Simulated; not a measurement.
# Run report: CdI$_{2}$, geometry relaxation

System: CdI$_{2}$ (P-3m1, 3 atoms in the cell).
Method: DFT r2SCAN, scalar-relativistic, plane waves, PAW, no spin polarisation.

The structure derives from an entry of the Crystallography Open Database. It belongs to a series of runs on one base structure; here: volume 38.018 Å³/atom.

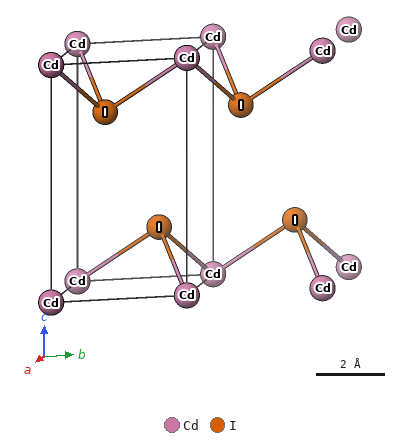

**Figure 1.** The input geometry (ball-and-stick view of the cell of the calculation, repeated 1 × 2 × 1, seen slightly off an axis). An atom can appear more than once, as a periodic image.

**Input file**
```yaml
crystal:
  lattice:
    - [4.2894306959, 0.0, 0.0]
    - [-2.144715348, 3.7147559504, 0.0]
    - [0.0, 0.0, 7.1577950438]
  atoms:
    - { symbol: Cd, position: [0.0, 0.0, 0.0] }
    - { symbol: I, position: [0.3333333333, 0.6666666667, 0.2382101735] }
    - { symbol: I, position: [0.6666666667, 0.3333333333, 0.7617898265] }
basis:
  ecutwfc: 500
  ecutrho_ratio: 4
kpoints:
  mp_grid: { grid: [6, 6, 4] }
hamiltonian:
  xc: r2scan
scf:
  occupations: { method: gaussian, width: 0.05 }
output:
  forces: true
  stress: true
  eigenvalues: true
relax:
  f_tol: 0.01
  max_steps: 40
  cell: { stress_tol: 0.1, fix: [volume] }
```

Machine: 4 threads of Arm Neoverse V2, 24 GiB of memory available, shared host.

Run as:
```bash
dft run input.yaml --threads 4 --pin off --max-ram 7168MiB --backend cpu --events-out ev --progress --plain --runs-dir out
```

**The program's output**
```
Engine: dft, aarch64-unknown-linux-gnu
Pseudopotentials: kind: paw
Pseudopotential: Cd, paw, valence charge 20, recommended cutoff 500 eV (meta_gga), Cd.paw
Pseudopotential: I, paw, valence charge 17, recommended cutoff 500 eV (meta_gga), I.paw
Functional definition: r2SCAN
  parameter k0 = 0.174
  parameter k1 = 0.065
  parameter a1 = 4.9479
  exchange = r2scan_x(k0 = k0, k1 = k1, a1 = a1)
  correlation = r2scan_c
Crystal: 3 atoms, lattice volume = 114.054 Å³
Basis set: ecut = 500 eV, 2925 PW (Γ), exchange–correlation on 128×128×216 points (64 copies of the dense FFT grid, shifted against one another)
Bands: 33, of which v1, the nominal top of the filled ones, is band 27 counted from 1 (26 counted from 0)
Symmetry: 12 space group operations
Space group: P-3m1 (ITA 164), of the structure as read, at distance tolerance 4.8e-5 Å
k-points: 24 of 144
Non-local potential: Cd, projectors of the file, l = 0: 3, l = 1: 2, l = 2: 2, l = 3: 1
Non-local potential: I, projectors of the file, l = 0: 2, l = 1: 2, l = 2: 2, l = 3: 2
PAW form: soft (Blöchl's): semilocal exchange-correlation on the pseudo side does not see the compensation charge
PAW frozen core: Cd, regenerated for the run's functional (the file was generated under x = pbe(κ = 0.804, μ = 0.2195149727645171), c = pbe(β = 0.06672455060314922))
PAW frozen core: I, regenerated for the run's functional (the file was generated under x = pbe(κ = 0.804, μ = 0.2195149727645171), c = pbe(β = 0.06672455060314922))
PAW one-centre angular grid: Cd, 590 points (default); XC on 160 Gauss nodes
PAW one-centre angular grid: I, 590 points (default); XC on 160 Gauss nodes
Initial density: superposition of atomic densities (neutral atoms: chi_scale 0, normalization atom), corrected by the library's trained network
Initial wavefunctions: pseudopotential atomic-orbital guess
Functional: x = r2scan, c = r2scan; τ floored in thin density (d = 2e-4 eV/Å³)
SCF iter   1: F=—  HF=-23326.400646 eV  |F-HF|=—  |Δ(HF+E_count)|=         —  Δρ=4.18e-3  dr2=1.57e-2  dr2_τ=1.47e-2  ethr=1.77e-3  ⟨swp⟩=7.8  Hψ=3732  notcnv=0  defer=6
preconditioner: auto → Resta (q_TF=auto, 2.409 Å⁻¹)  ε∞=3.1  [insulator: Δε(μ)=2.859 eV  Ē_g=12.223 eV  σ=0.050 eV  W_gap=1.00  n_scr=22 (ndim 8)  ℏωp=17.7 eV  f_vac=0.186  D(μ)=0.00/eV (n_scr^D=0)  ε∞_Penn≈3.1]
SCF iter   2: F=—  HF=-23326.409037 eV  |F-HF|=—  |Δ(HF+E_count)|=   8.39e-3  Δρ=2.24e-3  dr2=3.61e-3  dr2_τ=5.43e-4  ethr=2.91e-5  ⟨swp⟩=2.5  Hψ=1540  notcnv=0  defer=31
SCF iter   3: F=—  HF=-23326.410430 eV  |F-HF|=—  |Δ(HF+E_count)|=   1.39e-3  Δρ=4.76e-4  dr2=3.23e-4  dr2_τ=1.04e-5  ethr=6.68e-6  ⟨swp⟩=2.8  Hψ=1425  notcnv=0  defer=31
SCF iter   4: F=—  HF=-23326.410491 eV  |F-HF|=—  |Δ(HF+E_count)|=   6.07e-5  Δρ=9.73e-5  dr2=8.73e-6  dr2_τ=7.20e-7  ethr=5.98e-7  ⟨swp⟩=2.4  Hψ=1009  notcnv=0  defer=31
SCF iter   5: F=—  HF=-23326.410486 eV  |F-HF|=—  |Δ(HF+E_count)|=   4.20e-6  Δρ=3.48e-5  dr2=1.26e-6  dr2_τ=5.84e-8  ethr=1.62e-8  ⟨swp⟩=2.0  Hψ=1409  notcnv=0  defer=31
SCF iter   6: F=-23326.410487 eV  HF=-23326.410487 eV  |F-HF|=1.94e-8  |Δ(HF+E_count)|=   9.69e-7  Δρ=1.02e-5  dr2=8.81e-8  dr2_τ=4.03e-9  ethr=1.85e-10  ⟨swp⟩=10.3  Hψ=4520  notcnv=0
SCF 1 converged in 6 iterations: F = -23326.410487 eV  dr2 = 8.81e-8
  greatest PAW one-centre occupation: 1.002 electrons in one spin orbital (limit 2), on the Cd atom at site 0 (counted from 0), in its partial waves of l = 1
relax step   1: F+E_penalty+E_count = -23326.41048729 eV  Δ(F+E_penalty+E_count) = +0.000e0 eV  max|allowed force component| = 4.540e-2 eV/Å  Δτ_max = 0.0000 Å  P = +0.170 GPa  Ω = 114.054 Å³  fix = [volume]  reactions: volume +0.170 GPa  (6 SCF iters, dr2 threshold 1.00e-7 eV, accepted)
Initial density: handed on by an earlier stage of this run
Initial wavefunctions: those handed on with the density
iter 1 solved again at ethr=2.19e-6 eV; its pass at ethr=3.10e-3 eV (dr2=1.19e-3 eV) is discarded
SCF iter   1: F=—  HF=-23326.409854 eV  |F-HF|=—  |Δ(HF+E_count)|=         —  Δρ=8.13e-4  dr2=1.49e-3  dr2_τ=3.18e-3  ethr=2.19e-6  ⟨swp⟩=2.5  Hψ=4114  notcnv=0
preconditioner: auto → Resta (q_TF=auto, 2.409 Å⁻¹)  ε∞=3.1  [insulator: Δε(μ)=2.832 eV  Ē_g=12.206 eV  σ=0.050 eV  W_gap=1.00  n_scr=22 (ndim 8)  ℏωp=17.7 eV  f_vac=0.182  D(μ)=0.00/eV (n_scr^D=0)  ε∞_Penn≈3.1]
SCF iter   2: F=—  HF=-23326.410589 eV  |F-HF|=—  |Δ(HF+E_count)|=   7.35e-4  Δρ=3.22e-4  dr2=8.53e-5  dr2_τ=3.03e-6  ethr=2.19e-6  ⟨swp⟩=2.0  Hψ=1392  notcnv=0
SCF iter   3: F=—  HF=-23326.410584 eV  |F-HF|=—  |Δ(HF+E_count)|=   5.14e-6  Δρ=1.47e-4  dr2=1.61e-5  dr2_τ=3.21e-7  ethr=1.58e-7  ⟨swp⟩=2.0  Hψ=1104  notcnv=0
SCF iter   4: F=—  HF=-23326.410589 eV  |F-HF|=—  |Δ(HF+E_count)|=   5.55e-6  Δρ=2.21e-5  dr2=8.33e-7  dr2_τ=1.89e-8  ethr=2.98e-8  ⟨swp⟩=2.0  Hψ=1104  notcnv=0
SCF iter   5: F=-23326.410590 eV  HF=-23326.410590 eV  |F-HF|=1.80e-8  |Δ(HF+E_count)|=   2.48e-7  Δρ=9.63e-6  dr2=9.94e-8  dr2_τ=3.32e-9  ethr=2.39e-10  ⟨swp⟩=7.3  Hψ=3764  notcnv=0
SCF 2 converged in 5 iterations: F = -23326.410590 eV  dr2 = 9.94e-8
relax step   2: F+E_penalty+E_count = -23326.41058971 eV  Δ(F+E_penalty+E_count) = -1.024e-4 eV  max|allowed force component| = 4.025e-2 eV/Å  Δτ_max = 0.0150 Å  P = -0.067 GPa  Ω = 114.054 Å³  fix = [volume]  reactions: volume -0.067 GPa  (5 SCF iters, dr2 threshold 1.29e-7 eV, accepted)
iter 1 solved again at ethr=5.02e-7 eV; its pass at ethr=3.10e-3 eV (dr2=2.71e-4 eV) is discarded
SCF iter   1: F=—  HF=-23326.410708 eV  |F-HF|=—  |Δ(HF+E_count)|=         —  Δρ=3.84e-4  dr2=3.20e-4  dr2_τ=7.15e-4  ethr=5.02e-7  ⟨swp⟩=3.0  Hψ=3638  notcnv=0
preconditioner: auto → Resta (q_TF=auto, 2.409 Å⁻¹)  ε∞=3.1  [insulator: Δε(μ)=2.850 eV  Ē_g=12.208 eV  σ=0.050 eV  W_gap=1.00  n_scr=22 (ndim 8)  ℏωp=17.7 eV  f_vac=0.185  D(μ)=0.00/eV (n_scr^D=0)  ε∞_Penn≈3.1]
SCF iter   2: F=—  HF=-23326.410921 eV  |F-HF|=—  |Δ(HF+E_count)|=   2.14e-4  Δρ=1.55e-4  dr2=1.81e-5  dr2_τ=6.14e-7  ethr=5.02e-7  ⟨swp⟩=2.0  Hψ=1344  notcnv=0
SCF iter   3: F=—  HF=-23326.410893 eV  |F-HF|=—  |Δ(HF+E_count)|=   2.85e-5  Δρ=7.04e-5  dr2=3.27e-6  dr2_τ=6.68e-8  ethr=3.36e-8  ⟨swp⟩=2.9  Hψ=1460  notcnv=0
SCF iter   4: F=—  HF=-23326.410894 eV  |F-HF|=—  |Δ(HF+E_count)|=   1.10e-6  Δρ=9.73e-6  dr2=1.55e-7  dr2_τ=3.46e-9  ethr=6.05e-9  ⟨swp⟩=2.0  Hψ=1104  notcnv=0
SCF iter   5: F=-23326.410894 eV  HF=-23326.410894 eV  |F-HF|=1.86e-9  |Δ(HF+E_count)|=   4.63e-8  Δρ=4.26e-6  dr2=1.94e-8  dr2_τ=6.78e-10  ethr=1.87e-10  ⟨swp⟩=6.8  Hψ=3263  notcnv=0
SCF 3 converged in 5 iterations: F = -23326.410894 eV  dr2 = 1.94e-8
relax step   3: F+E_penalty+E_count = -23326.41089395 eV  Δ(F+E_penalty+E_count) = -3.042e-4 eV  max|allowed force component| = 5.683e-4 eV/Å  Δτ_max = 0.0072 Å  P = +0.046 GPa  Ω = 114.054 Å³  energy of the carried Pulay correction = +8.922e-18 eV  fix = [volume]  reactions: volume +0.046 GPa  (5 SCF iters, dr2 threshold 1.01e-7 eV, accepted)
Initial wavefunctions: pseudopotential atomic-orbital guess (no wavefunctions were taken with the density)
iter 1 solved again at ethr=5.52e-7 eV; its pass at ethr=3.10e-3 eV (dr2=2.98e-4 eV) is discarded
SCF iter   1: F=—  HF=-23326.410895 eV  |F-HF|=—  |Δ(HF+E_count)|=         —  Δρ=3.99e-6  dr2=1.78e-8  dr2_τ=4.47e-9  ethr=5.52e-7  ⟨swp⟩=3.0  Hψ=5746  notcnv=0
eigensolver tolerance schedule: the retry pair's looser diagonalisation over-reported the residual by 16779.00 of it (diagonalisation noise at an unbounded share of the residual, at the tolerance the schedule requests for it); recorded, not acted on — ethr = c·dr2/N_el stays at c = 1.0e-1
preconditioner: auto → Resta (q_TF=auto, 2.409 Å⁻¹)  ε∞=3.1  [insulator: Δε(μ)=2.851 eV  Ē_g=12.211 eV  σ=0.050 eV  W_gap=1.00  n_scr=22 (ndim 8)  ℏωp=17.7 eV  f_vac=0.185  D(μ)=0.00/eV (n_scr^D=0)  ε∞_Penn≈3.1]
SCF iter   2: F=—  HF=-23326.410897 eV  |F-HF|=—  |Δ(HF+E_count)|=   1.64e-6  Δρ=2.37e-6  dr2=6.57e-9  dr2_τ=1.84e-10  ethr=3.29e-11  ⟨swp⟩=3.5  Hψ=1697  notcnv=0
SCF iter   3: F=—  HF=-23326.410897 eV  |F-HF|=—  |Δ(HF+E_count)|=   5.04e-9  Δρ=1.05e-6  dr2=1.81e-9  dr2_τ=5.97e-11  ethr=1.22e-11  ⟨swp⟩=2.0  Hψ=1416  notcnv=0
SCF iter   4: F=—  HF=-23326.410897 eV  |F-HF|=—  |Δ(HF+E_count)|=  2.80e-10  Δρ=3.06e-7  dr2=2.54e-10  dr2_τ=5.68e-12  ethr=3.34e-12  ⟨swp⟩=2.0  Hψ=1056  notcnv=0
SCF iter   5: F=-23326.410897 eV  HF=-23326.410897 eV  |F-HF|=3.64e-12  |Δ(HF+E_count)|=  1.64e-10  Δρ=1.40e-7  dr2=1.99e-11  dr2_τ=5.25e-13  ethr=1.00e-12  ⟨swp⟩=6.5  Hψ=3239  notcnv=0
SCF 4 converged in 5 iterations: F = -23326.410897 eV  dr2 = 1.99e-11
relax step   4: F+E_penalty+E_count = -23326.41089702 eV  Δ(F+E_penalty+E_count) = -3.071e-6 eV  max|allowed force component| = 5.736e-4 eV/Å  Δτ_max = 0.0000 Å  P = +0.047 GPa  Ω = 114.054 Å³  fix = [volume]  reactions: volume +0.047 GPa  stress off target by 7.56e-3 GPa on what of the cell is left free  SCF on the basis re-selected at this cell (its energy is not comparable with the rows above)  (5 SCF iters)
```

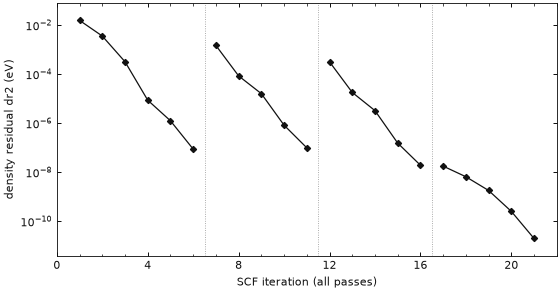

**Figure 2.** Convergence of the self-consistent field: density residual dr2 against the SCF iteration. The dotted lines part the SCF passes of the relaxation: geometry steps, rejected trials and re-solves on a re-selected basis. The passes take 6, 5, 5 and 5 iterations.

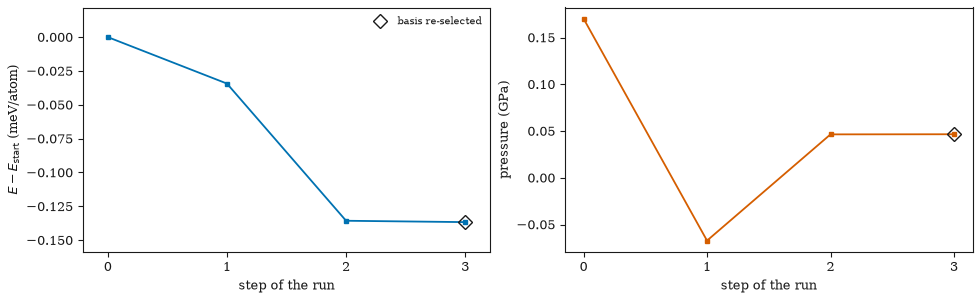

**Figure 3.** Progress of the relaxation, step by step (the first geometry is step 0 here and step 1 in the log). The largest moves relative to the cell, 0.008 Å, are those of I2 and I3. Cd stays in place. Among the contacts that change: Cd1–I2 3.007 → 3.011 Å. The space group stays P-3m1 (No. 164). Over 2 geometry steps the energy falls by 0.1 meV per atom. The largest force component goes from 0.045 to 0.00057 eV/Å. Pressure: 0.17 GPa at the start and 0.05 GPa at the end. A last SCF at the same geometry on a re-selected plane-wave basis shifts the energy by next to nothing (0.0 meV per atom). (Atoms are counted from 1 in the order of the input.)

```
basis re-selected at this cell: Δ(F+E_penalty+E_count) = -3.071e-6 eV, ΔP = +0.000 GPa vs the last step (what re-selecting the basis moved, of the pressure what is left beyond the Pulay correction that the steps carried, after the strain that the cell walked since its last selection, with what the two solves' SCF thresholds leave and, on support functions, any second-order correction that the steps lacked; it is no measure of the basis error at this ecutwfc). This SCF's stress stands 7.56e-3 GPa from its target on what of the cell is left free (relax.cell.stress_tol is 1.00e-1 GPa) and its largest allowed force component is 5.74e-4 eV/Å (relax.f_tol is 1.00e-2 eV/Å): within both
SCF converged after 5 iterations
Free energy (F): -23326.410897 eV
Harris-Foulkes:  -23326.410897 eV  (|F-HF|=3.64e-12)
Internal energy: -23326.410897 eV  (E = F + TS)
E sigma→0 (E₀):  -23326.410897 eV
Fermi energy:    6.491792 eV
--- Per-component energies (eV) ---
  E_band       = -1353.593996
  E_kinetic    = 881.722438
  E_local      = -8849.614697  (includes V_loc(G=0)·N_el)
  E_nonlocal   = -145.590284
  E_hartree    = 4333.970782
  E_xc         = -409.095536
  E_vxc        = -523.322284  (∫ρ·V_xc dr)
  E_paw        = -13784.643290  (= ΣΔE_a)
  E_vpaw       = -1418.090638  (= ΣTr[D̂ρ^β])
  E_aug_tail   = -0.000051  (compensation charges beyond the density's cutoff)
  E_vtau       = 33.360067  (kinetic-family band-sum trace: ∫τ·v_τ [+ j·A + Jᵃ·Aᵃ] dr)
  E_ewald      = -5352.741593
  E_core_change = -0.418665  (= ΣΔE_core)
  E_smearing   = -0.000000  (= −TS)
  E_closure    = 0.000000  (closes the sum)
  Σ components = -23326.410897   (vs F -23326.410897, Δ=0.00e0)
--- Forces (eV/Å), atoms counted from 1 ---
  atom   1  Cd     0.00000000    -0.00000000     0.00000000
  atom   2  I      0.00000000     0.00000000    -0.00057361
  atom   3  I     -0.00000000    -0.00000000     0.00057361
  max |Σ_I F_I| component: 4.63e-18 eV/Å
--- Stress (GPa, compression-positive) ---
        0.042761      -0.000000      -0.000000
       -0.000000       0.042761      -0.000000
       -0.000000      -0.000000       0.054106
  P = ⅓ Tr σ = 0.0465 GPa (0.465 kbar)
--- Band table (eV; the first three rows and the last of 24) ---
  k-point 0: bands = ["-99.1709", "-59.3385", "-59.3385", "-59.3341", "-39.4815", "-39.4815", "-39.4815", "-39.4815", "-39.4670", "-39.4670", "-39.4665", "-39.4665", "-39.4600", "-39.4598", "-7.1996", "-6.5660", "-2.7469", "-2.7469", "-2.6255", "-2.5573", "-2.5573", "1.6020", "4.7879", "4.7879", "4.8417", "4.9747", "4.9747", "8.1342", "10.1726", "11.9672", "11.9672", "13.7089", "14.6601"]
  k-point 1: bands = ["-99.1709", "-59.3385", "-59.3385", "-59.3341", "-39.4815", "-39.4815", "-39.4815", "-39.4815", "-39.4669", "-39.4669", "-39.4665", "-39.4665", "-39.4600", "-39.4598", "-7.1535", "-6.6274", "-2.7468", "-2.7468", "-2.6226", "-2.5573", "-2.5573", "1.8412", "4.3084", "4.7457", "4.7457", "5.0230", "5.0230", "8.5980", "10.1948", "11.8941", "11.8941", "13.6971", "14.1210"]
  k-point 2: bands = ["-99.1709", "-59.3385", "-59.3385", "-59.3341", "-39.4815", "-39.4815", "-39.4815", "-39.4815", "-39.4669", "-39.4669", "-39.4666", "-39.4666", "-39.4599", "-39.4599", "-7.0941", "-6.7020", "-2.7467", "-2.7467", "-2.6197", "-2.5573", "-2.5573", "2.1826", "3.7361", "4.7148", "4.7148", "5.0600", "5.0600", "9.0256", "10.2032", "11.8258", "11.8258", "13.6428", "13.7479"]
  k-point 23: bands = ["-99.1709", "-59.3386", "-59.3386", "-59.3341", "-39.4812", "-39.4811", "-39.4811", "-39.4811", "-39.4670", "-39.4669", "-39.4669", "-39.4667", "-39.4595", "-39.4595", "-6.5140", "-6.5140", "-2.5839", "-2.5839", "-2.5301", "-2.5068", "-2.5068", "1.5506", "2.6050", "2.6050", "2.9764", "4.7531", "4.7531", "8.8760", "11.3093", "11.3093", "12.8095", "13.4948", "14.6041"]
--- Relaxed structure (3 steps of the walk, 3 accepted, 1 SCFs on fresh bases) ---
  F+E_penalty+E_count = -23326.41089702 eV   max|allowed force component| = 5.736e-4 eV/Å   (the final SCF, on the basis selected at the relaxed cell)
  cell:  # Å, volume = 114.0537 Å³
    - [4.287034427447991, 2.8851209878989273e-11, -7.684184855099593e-20]
    - [-2.1435172137489813, 3.7126807210540105, 7.684184855039739e-20]
    - [-1.282263875353564e-19, 7.403153935844736e-20, 7.165799081212813]
  atoms:
    - { symbol: Cd, position: [-1.6052212683961688e-35, 1.302885610376419e-35, 0.0] }
    - { symbol: I, position: [0.3333333333333333, 0.6666666666666666, 0.239302776016468] }
    - { symbol: I, position: [0.6666666666666666, 0.33333333333333326, 0.7606972239835323] }
```

**Trajectory as extended XYZ (Å, eV, eV/Å), 4 frames, from step=1 to step=4**
```
3
Lattice="4.2894 0.0000 0.0000 -2.1447 3.7148 0.0000 0.0000 0.0000 7.1578" Properties=species:S:1:pos:R:3:forces:R:3 step=1 energy=-23326.41049 pressure_GPa=0.17
Cd    0.0000    0.0000    0.0000    0.0000   0.0000   0.0000
I     0.0000    2.4765    1.7051    0.0000   0.0000   0.0454
I     2.1447    1.2383    5.4527    0.0000   0.0000  -0.0454
3
Lattice="4.2862 0.0000 0.0000 -2.1431 3.7119 0.0000 0.0000 0.0000 7.1687" Properties=species:S:1:pos:R:3:forces:R:3 step=2 energy=-23326.41059 pressure_GPa=-0.07
Cd    0.0000    0.0000    0.0000    0.0000   0.0000   0.0000
I     0.0000    2.4746    1.7227    0.0000   0.0000  -0.0402
I     2.1431    1.2373    5.4460    0.0000   0.0000   0.0402
3
Lattice="4.2870 0.0000 0.0000 -2.1435 3.7127 0.0000 0.0000 0.0000 7.1658" Properties=species:S:1:pos:R:3:forces:R:3 step=3 energy=-23326.41089 pressure_GPa=0.05
Cd    0.0000    0.0000    0.0000    0.0000   0.0000   0.0000
I     0.0000    2.4751    1.7148    0.0000   0.0000  -0.0006
I     2.1435    1.2376    5.4510    0.0000   0.0000   0.0006
3
Lattice="4.2870 0.0000 0.0000 -2.1435 3.7127 0.0000 0.0000 0.0000 7.1658" Properties=species:S:1:pos:R:3:forces:R:3 step=4 energy=-23326.41090 pressure_GPa=0.05
Cd    0.0000    0.0000    0.0000    0.0000   0.0000   0.0000
I     0.0000    2.4751    1.7148    0.0000   0.0000  -0.0006
I     2.1435    1.2376    5.4510    0.0000   0.0000   0.0006
```

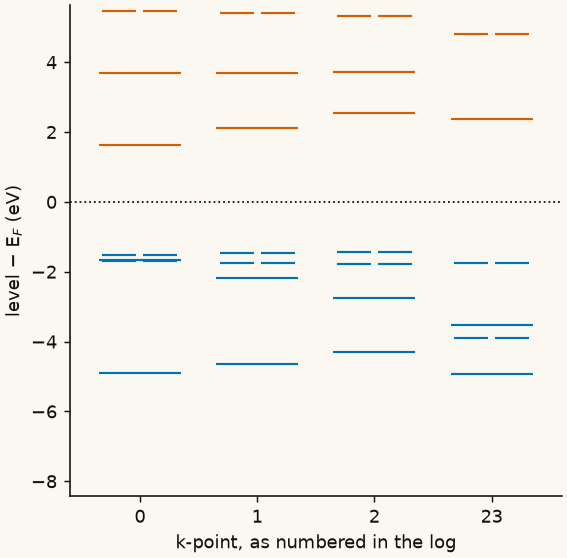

**Figure 4.** Kohn–Sham levels near the Fermi level (dotted) at the few k-points that the log prints; levels within 0.02 eV of each other stand side by side. Among these points the highest filled and lowest empty levels are 3.07 eV apart; the gap on the full mesh, 2.85 eV, has an edge at a point that isn't printed.

**Results in brief**

| quantity | value |
| --- | --- |
| outcome | converged |
| space group (tolerance 0.01 Å) | P-3m1 (164) |
| electrons treated | 54 |
| free energy | −23326.4109 eV |
| Fermi energy | 6.492 eV |
| gap on the k-point mesh | 2.85 eV |
| pressure | 0.05 GPa |
| final volume | 114.05 Å³ |
| largest force (length of the vector) at the end | 0.001 eV/Å |
| final cell | a = 4.287 Å, b = 4.287 Å, c = 7.166 Å, α = 90.00°, β = 90.00°, γ = 120.00° |
| wall time | 12 s (CPU time 45 s) |
| peak memory | 0.69 GiB |
